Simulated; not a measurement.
# AlGaAs2 (R3m): equation of state

Aim: energy against volume of AlGaAs2 in PBE, for its equilibrium volume and stiffness.

Program: an electronic-structure code. These are calculated values, not measurements. Logs are shortened: lines on timing, memory, paths and dates and some standing lists are left out, and cuts for length are marked.

### Step 1. The crystal as given

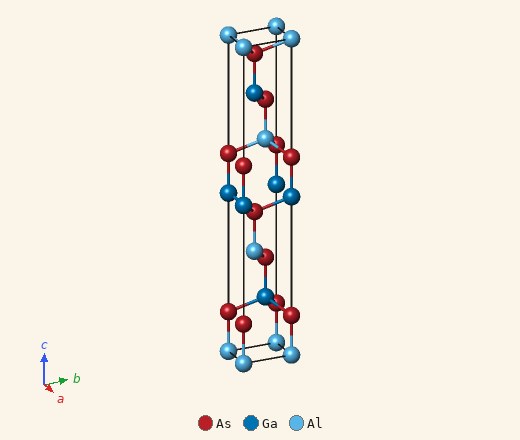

The structure, seen slightly off an axis (arsenic red, gallium blue, aluminium blue).

The cell comes from a database or a generator and needn't be the stable form of this composition.

### Step 2. Single point, PBE, 21.44 Å³/atom (volume scaled by 0.94)

input.yaml reads:

```yaml
crystal:
  lattice:
    - [1.964718079, 1.1343305118, 6.4122514576]
    - [-1.964718079, 1.1343305118, 6.4122514576]
    - [0.0, -2.2686610237, 6.4122514576]
  atoms:
    - { symbol: As, position: [0.37473107, 0.37473107, 0.37473107] }
    - { symbol: As, position: [0.87515576, 0.87515576, 0.87515576] }
    - { symbol: Ga, position: [0.49987105, 0.49987105, 0.49987105] }
    - { symbol: Al, position: [0.00024112, 0.00024112, 0.00024112] }
hamiltonian:
  xc: pbe
  pseudopotentials: { kind: paw }
kpoints:
  mp_grid: { grid: [8, 8, 8] }
scf:
  occupations: { method: fermi_dirac, width: 0.05 }
output:
  forces: true
  stress: true
  eigenvalues: true
```

Potentials or basis: built-in PAW.

Started as:

```sh
$ dft run input.yaml --threads 2 --pin off --max-ram 5120MiB --backend cpu --events-out ev --progress --plain --runs-dir out
```

Log:

```text
Warning: RAYON_NUM_THREADS=2 ignored (pool sized by the plan → 2); use --threads N
basis.fft_grid_basis auto: the FFT boxes are laid along the combinations [[1, 0, -1], [0, 1, -1], [0, 0, 1]] of the cell's own vectors, 3.929, 3.929 and 6.802 Å long. The dense box has 27×27×48 points. Along the cell's own vectors, as sized, it would have 48×48×48, 3.16 times as many. Of the 6 symmetry operations that the crystal satisfies within crystal.symmetry.tolerance (time reversal apart; of a slab, those that keep its plane) the dense box along the cell's own vectors carries 6, and the one as laid loses 4 of those. basis.fft_grid_basis: typed keeps the cell's own vectors: state it where this run's energies or levels are differenced outside the engine with another run's, or held beside a run that keeps those vectors.
Engine: dft, aarch64-unknown-linux-gnu
Pseudopotentials: kind: paw
Pseudopotential: As, paw, valence charge 15, recommended cutoff 420 eV (normal), As.paw
Pseudopotential: Ga, paw, valence charge 13, recommended cutoff 420 eV (normal), Ga.paw
Pseudopotential: Al, paw, valence charge 3, recommended cutoff 420 eV (normal), Al.paw
Functional definition: PBE
  parameter kappa = 0.804
  parameter beta = 0.06672455060314922
  exchange = pbe_x(kappa = kappa, mu = beta*pi^2/3)
  correlation = pbe_c(beta = beta)
Crystal: 4 atoms, lattice volume = 85.744 Å³
Basis set: ecut = 420 eV, 1701 PW (Γ), FFT grids on a1−a3, a2−a3, a3, exchange–correlation on 54×54×96 points (8 copies of the dense FFT grid, shifted against one another)
Bands: 28, of which v1, the nominal top of the filled ones, is band 23 counted from 1 (22 counted from 0)
Symmetry: 6 space group operations
Space group: R3m (ITA 160), of the structure as read, at distance tolerance 4.4e-5 Å
k-points: 65 of 512 (time reversal used)
Non-local potential: As, projectors of the file, l = 0: 2, l = 1: 2, l = 2: 3, l = 3: 1
Non-local potential: Ga, projectors of the file, l = 0: 2, l = 1: 2, l = 2: 3, l = 3: 1
Non-local potential: Al, projectors of the file, l = 0: 2, l = 1: 2, l = 2: 1
PAW form: soft (Blöchl's): semilocal exchange-correlation on the pseudo side does not see the compensation charge
PAW one-centre angular grid: As, 590 points (default); XC on 64 Gauss nodes
PAW one-centre angular grid: Ga, 590 points (default); XC on 64 Gauss nodes
PAW one-centre angular grid: Al, 110 points (default); XC on 64 Gauss nodes
Initial density: superposition of atomic densities (neutral atoms: chi_scale 0, normalization atom), corrected by the library's trained network
Initial wavefunctions: pseudopotential atomic-orbital guess
Functional: x = pbe(κ = 0.804, μ = 0.2195149727645171), c = pbe(β = 0.06672455060314922)
SCF iter   1: F=—  HF=-14034.274453 eV  |F-HF|=—  |Δ(HF+E_count)|=         —  Δρ=1.57e-3  dr2=4.33e-3  ethr=1.77e-3  ⟨swp⟩=6.3  Hψ=7981  notcnv=0
preconditioner: auto → Resta (q_TF=auto, 2.459 Å⁻¹)  ε∞=3.5  [insulator: Δε(μ)=1.221 eV  Ē_g=12.814 eV  σ=0.050 eV  W_gap=1.00  n_scr=22 (ndim 8)  ℏωp=20.4 eV  f_vac=0.027  D(μ)=0.00/eV (n_scr^D=0)  ε∞_Penn≈3.5]
SCF iter   2: F=—  HF=-14034.272293 eV  |F-HF|=—  |Δ(HF+E_count)|=   2.16e-3  Δρ=8.83e-4  dr2=1.06e-3  ethr=9.41e-6  ⟨swp⟩=2.0  Hψ=2862  notcnv=0
SCF iter   3: F=—  HF=-14034.272148 eV  |F-HF|=—  |Δ(HF+E_count)|=   1.44e-4  Δρ=4.50e-4  dr2=2.25e-4  ethr=2.31e-6  ⟨swp⟩=2.0  Hψ=2620  notcnv=0
SCF iter   4: F=—  HF=-14034.272072 eV  |F-HF|=—  |Δ(HF+E_count)|=   7.68e-5  Δρ=1.75e-4  dr2=3.10e-5  ethr=4.90e-7  ⟨swp⟩=2.0  Hψ=2620  notcnv=0
SCF iter   5: F=—  HF=-14034.272093 eV  |F-HF|=—  |Δ(HF+E_count)|=   2.11e-5  Δρ=5.43e-5  dr2=2.81e-6  ethr=6.73e-8  ⟨swp⟩=2.0  Hψ=3270  notcnv=0
SCF iter   6: F=—  HF=-14034.272094 eV  |F-HF|=—  |Δ(HF+E_count)|=   8.84e-7  Δρ=1.85e-5  dr2=3.62e-7  ethr=6.11e-9  ⟨swp⟩=2.0  Hψ=3270  notcnv=0
SCF iter   7: F=-14034.272093 eV  HF=-14034.272093 eV  |F-HF|=5.72e-8  |Δ(HF+E_count)|=   2.32e-7  Δρ=7.86e-6  dr2=3.70e-8  ethr=2.17e-10  ⟨swp⟩=7.9  Hψ=9035  notcnv=0
SCF 1 converged in 7 iterations: F = -14034.272093 eV  dr2 = 3.70e-8
SCF converged after 7 iterations
Free energy (F): -14034.272093 eV
Harris-Foulkes:  -14034.272093 eV  (|F-HF|=5.72e-8)
Internal energy: -14034.272093 eV  (E = F + TS)
E sigma→0 (E₀):  -14034.272093 eV
Entropy (-TS):   -0.000000 eV (-0.000 meV/atom)
Fermi energy:    8.607771 eV
--- Per-component energies (eV) ---
  E_band       = -557.928615
  E_kinetic    = 349.522932
  E_local      = -6263.104826  (includes V_loc(G=0)·N_el)
  E_nonlocal   = -905.476645
  E_hartree    = 3230.334364
  E_xc         = -269.150505
  E_vxc        = -248.035100  (∫ρ·V_xc dr)
  E_paw        = -6127.223947  (= ΣΔE_a)
  E_vpaw       = 48.487761  (= ΣTr[D̂ρ^β])
  E_aug_tail   = -0.000100  (compensation charges beyond the density's cutoff)
  E_ewald      = -4049.173367
  E_smearing   = -0.000000  (= −TS)
  E_closure    = 0.000000  (closes the sum)
  Σ components = -14034.272093   (vs F -14034.272093, Δ=0.00e0)
--- Forces (eV/Å), atoms counted from 1 ---
  atom   1  As    -0.00000000     0.00000000    -0.03966914
  atom   2  As     0.00000000    -0.00000000     0.03494515
  atom   3  Ga    -0.00000000    -0.00000000     0.00336977
  atom   4  Al    -0.00000000    -0.00000000     0.00136922
  max |Σ_I F_I| component: 1.50e-5 eV/Å
--- Stress (GPa, compression-positive) ---
        7.661524       0.000000       0.000000
        0.000000       7.661524      -0.000000
        0.000000      -0.000000       7.689534
  P = ⅓ Tr σ = 7.6709 GPa (76.709 kbar)
--- Band table (eV; the first three rows and the last of 65) ---
  k-point 0: bands = ["-26.9168", "-26.9168", "-26.8928", "-26.8898", "-26.8898", "-26.7631", "-26.7490", "-26.7490", "-26.7298", "-26.7298", "-6.7489", "-6.6849", "-6.6849", "-6.6079", "-6.6079", "-4.7109", "-2.9408", "1.5832", "6.8927", "6.8927", "7.9409", "7.9665", "7.9665", "9.2110", "10.2132", "12.0272", "12.0272", "12.0316"]
  k-point 1: bands = ["-26.9168", "-26.9165", "-26.8926", "-26.8899", "-26.8898", "-26.7629", "-26.7491", "-26.7490", "-26.7298", "-26.7295", "-6.7496", "-6.6906", "-6.6800", "-6.6106", "-6.6075", "-4.5433", "-2.8374", "1.7121", "5.7817", "6.5315", "6.6912", "7.5803", "7.6713", "10.3240", "11.0605", "11.7670", "12.4260", "12.5892"]
  k-point 2: bands = ["-26.9168", "-26.9159", "-26.8923", "-26.8901", "-26.8898", "-26.7626", "-26.7494", "-26.7490", "-26.7298", "-26.7289", "-6.7592", "-6.6953", "-6.6691", "-6.6166", "-6.6056", "-4.0661", "-2.5817", "1.9667", "4.3263", "4.7046", "6.3011", "6.8770", "6.9068", "10.5573", "11.0976", "11.9290", "13.6148", "13.6542"]
  k-point 64: bands = ["-26.9168", "-26.9168", "-26.8928", "-26.8898", "-26.8898", "-26.7631", "-26.7490", "-26.7490", "-26.7298", "-26.7298", "-6.7517", "-6.6849", "-6.6849", "-6.6078", "-6.6078", "-4.1866", "-3.8328", "3.7924", "4.4137", "7.1782", "7.1782", "7.4961", "7.4961", "9.8417", "10.5467", "12.7016", "12.7016", "12.8769"]
```

Run time: 6.5 s. Hardware: 2 threads of Arm Neoverse V2, shared host; peak memory 0.41 GiB.

Results:

```yaml
Free_energy: -14034.2721 eV
Pressure: 7.7 GPa
Largest_force: 0.040 eV/Å
Band_gap_on_the_k_mesh: 1.24 eV, direct
```

### Step 3. Single point, PBE, 21.89 Å³/atom (volume scaled by 0.96)

Edit input.yaml of step 2 so:

```diff
@@ -2,5 +2,5 @@
   lattice:
-    - [1.964718079, 1.1343305118, 6.4122514576]
-    - [-1.964718079, 1.1343305118, 6.4122514576]
-    - [0.0, -2.2686610237, 6.4122514576]
+    - [1.9785545777, 1.142319018, 6.4574096458]
+    - [-1.9785545777, 1.142319018, 6.4574096458]
+    - [0.0, -2.2846380361, 6.4574096458]
   atoms:
```

Potentials or basis: built-in PAW.

Started as:

```sh
$ dft run input.yaml --threads 2 --pin off --max-ram 5120MiB --backend cpu --events-out ev --progress --plain --runs-dir out
```

It took 6.5 s on 2 threads of Arm Neoverse V2, shared host; peak memory 0.41 GiB.

The run converged. Its results:

```yaml
Free_energy: -14034.3481 eV
Pressure: 5.7 GPa
Largest_force: 0.040 eV/Å
Band_gap_on_the_k_mesh: 1.12 eV, direct
```

### Step 4. Single point, PBE, 22.35 Å³/atom (volume scaled by 0.98)

Edit input.yaml of step 3 so:

```diff
@@ -2,5 +2,5 @@
   lattice:
-    - [1.9785545777, 1.142319018, 6.4574096458]
-    - [-1.9785545777, 1.142319018, 6.4574096458]
-    - [0.0, -2.2846380361, 6.4574096458]
+    - [1.9922002129, 1.1501973292, 6.5019449128]
+    - [-1.9922002129, 1.1501973292, 6.5019449128]
+    - [0.0, -2.3003946584, 6.5019449128]
   atoms:
```

Started as:

```sh
$ dft run input.yaml --threads 2 --pin off --max-ram 5120MiB --backend cpu --events-out ev --progress --plain --runs-dir out
```

It took 6.6 s on 2 threads of Arm Neoverse V2, shared host; peak memory 0.41 GiB.

Results (log left out):

* Free energy: -14034.4031 eV
* Pressure: 4.0 GPa
* Largest force: 0.041 eV/Å
* Band gap on the k mesh: 1.00 eV, direct

### Step 5. Single point, PBE, 22.80 Å³/atom

Edit input.yaml of step 4 so:

```diff
@@ -2,5 +2,5 @@
   lattice:
-    - [1.9922002129, 1.1501973292, 6.5019449128]
-    - [-1.9922002129, 1.1501973292, 6.5019449128]
-    - [0.0, -2.3003946584, 6.5019449128]
+    - [2.0056614335, 1.1579691685, 6.5458783057]
+    - [-2.0056614335, 1.1579691685, 6.5458783057]
+    - [0.0, -2.3159383371, 6.5458783057]
   atoms:
@@ -21 +21,5 @@
   eigenvalues: true
+  write_density: true
+  write_potential: true
+  elf: true
+  volumetric_format: npy
```

Started as:

```sh
$ dft run input.yaml --threads 2 --pin off --max-ram 5120MiB --backend cpu --events-out ev --progress --plain --runs-dir out
```

Wall time 9.9 s (2 threads of Arm Neoverse V2, shared host); peak memory 0.43 GiB.

It converged, with:

```
Free energy            : -14034.4392 eV
Pressure               : 2.4 GPa
Largest force          : 0.043 eV/Å
Band gap on the k mesh : 0.89 eV, direct
```

### Step 6. Single point, PBE, 23.26 Å³/atom (volume scaled by 1.02)

Edit input.yaml of step 5 so:

```diff
@@ -2,5 +2,5 @@
   lattice:
-    - [2.0056614335, 1.1579691685, 6.5458783057]
-    - [-2.0056614335, 1.1579691685, 6.5458783057]
-    - [0.0, -2.3159383371, 6.5458783057]
+    - [2.0189443466, 1.165638062, 6.5892297565]
+    - [-2.0189443466, 1.165638062, 6.5892297565]
+    - [0.0, -2.3312761241, 6.5892297565]
   atoms:
@@ -21,5 +21 @@
   eigenvalues: true
-  write_density: true
-  write_potential: true
-  elf: true
-  volumetric_format: npy
```

Potentials or basis: built-in PAW.

Started as:

```sh
$ dft run input.yaml --threads 2 --pin off --max-ram 5120MiB --backend cpu --events-out ev --progress --plain --runs-dir out
```

It took 6.8 s on 2 threads of Arm Neoverse V2, shared host; peak memory 0.41 GiB.

Results (log left out):

```
Free energy            : -14034.4582 eV
Pressure               : 1.0 GPa
Largest force          : 0.045 eV/Å
Band gap on the k mesh : 0.77 eV, direct
```

### Step 7. Single point, PBE, 23.72 Å³/atom (volume scaled by 1.04)

Edit input.yaml of step 6 so:

```diff
@@ -2,5 +2,5 @@
   lattice:
-    - [2.0189443466, 1.165638062, 6.5892297565]
-    - [-2.0189443466, 1.165638062, 6.5892297565]
-    - [0.0, -2.3312761241, 6.5892297565]
+    - [2.0320547422, 1.1732073524, 6.6320181617]
+    - [-2.0320547422, 1.1732073524, 6.6320181617]
+    - [0.0, -2.3464147049, 6.6320181617]
   atoms:
```

Started as:

```sh
$ dft run input.yaml --threads 2 --pin off --max-ram 5120MiB --backend cpu --events-out ev --progress --plain --runs-dir out
```

Run time: 8.4 s. Hardware: 2 threads of Arm Neoverse V2, shared host; peak memory 0.43 GiB.

It converged, with:

```
Free energy            : -14034.4619 eV
Pressure               : -0.3 GPa
Largest force          : 0.048 eV/Å
Band gap on the k mesh : 0.65 eV, direct
```

### Step 8. Single point, PBE, 24.17 Å³/atom (volume scaled by 1.06)

Edit input.yaml of step 7 so:

```diff
@@ -2,5 +2,5 @@
   lattice:
-    - [2.0320547422, 1.1732073524, 6.6320181617]
-    - [-2.0320547422, 1.1732073524, 6.6320181617]
-    - [0.0, -2.3464147049, 6.6320181617]
+    - [2.044998115, 1.1806802122, 6.6742614545]
+    - [-2.044998115, 1.1806802122, 6.6742614545]
+    - [0.0, -2.3613604244, 6.6742614545]
   atoms:
@@ -21 +21,5 @@
   eigenvalues: true
+  write_density: true
+  write_potential: true
+  elf: true
+  volumetric_format: npy
```

Started as:

```sh
$ dft run input.yaml --threads 2 --pin off --max-ram 5120MiB --backend cpu --events-out ev --progress --plain --runs-dir out
```

It took 10 s on 2 threads of Arm Neoverse V2, shared host; peak memory 0.44 GiB.

Results (log left out):

```yaml
Free_energy: -14034.4518 eV
Pressure: -1.4 GPa
Largest_force: 0.050 eV/Å
Band_gap_on_the_k_mesh: 0.54 eV, direct
```

### Step 9. Equation of state, PBE

Potentials or basis: built-in PAW.

This step only gathers the single runs of the series.

What came out:

```
Equilibrium volume                        : 23.60 Å³/atom
Bulk modulus at fixed shape and positions : 64 GPa
Pressure derivative of the bulk modulus   : 4.5
```

Energy against volume, from the lowest point:
| volume (Å³/atom) | energy (meV/atom) |
| --- | --- |
| 21.436 | 47.45 |
| 21.892 | 28.43 |
| 22.348 | 14.69 |
| 22.804 | 5.68 |
| 23.260 | 0.93 |
| 23.716 | 0.00 |
| 24.172 | 2.51 |

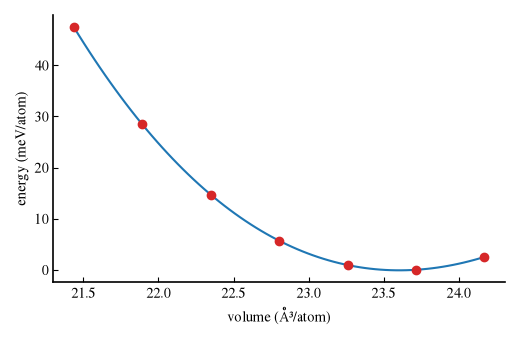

The points and the Birch-Murnaghan fit.

Caveat: the cell was scaled at fixed shape and fractional positions, which overstates the stiffness of a crystal with free parameters, most of all of layers and chains.
